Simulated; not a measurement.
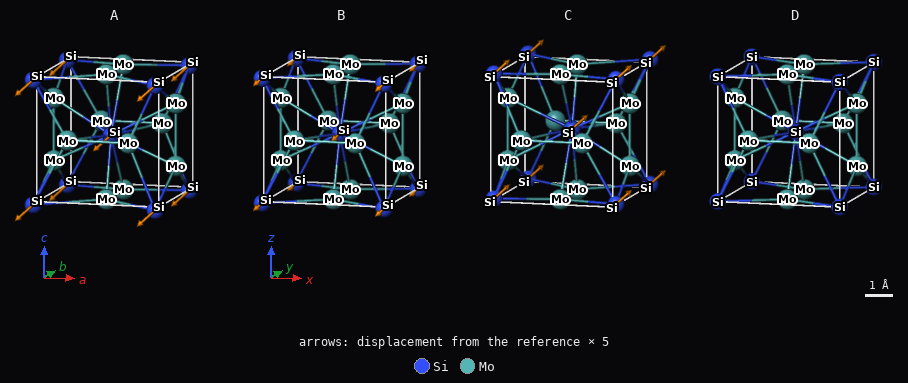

Energy scan for crystalline SiMo$_{3}$ (Pm-3n), in which the whole Si sublattice is shifted rigidly, along Cartesian [1 1 1], all else fixed. Style: ball-and-stick. Shown: the cell of the calculation, slightly off an axis. Orange arrows: displacements from the reference.

The calculation used DFT PBEsol, scalar-relativistic, plane waves, PAW. (plane-wave cutoff 420 eV; k-point mesh 8 × 8 × 8; occupations gaussian; smearing width 0.15 eV; no spin polarisation). Energies (free energies at the smearing named) are counted from the relaxed crystal.

> Order these geometries by energy, lowest first.

Lowest first: D (the displacement 0.00 Å, 0 meV/cell), B (the displacement −0.10 Å, 94 meV/cell), C (the displacement 0.175 Å, 290 meV/cell), A (the displacement −0.20 Å, 380 meV/cell). Over the whole scan: the lowest computed point lies at the displacement 0.00 Å (0 meV/cell). A fit over the points gives a curvature at zero of about 19 eV/Å² per cell. The well is symmetric. The distortion takes the space group from Pm-3n to R3c.

Timing: 9 of the runs behind this (PBEsol single point; inputs of 8 atoms) took 15 to 28 s of wall time each (median 19 s), on 2 threads of AMD EPYC (Zen 3) or Intel Xeon Platinum 8488C (Sapphire Rapids). The hosts were shared with other jobs. The program was a development build.
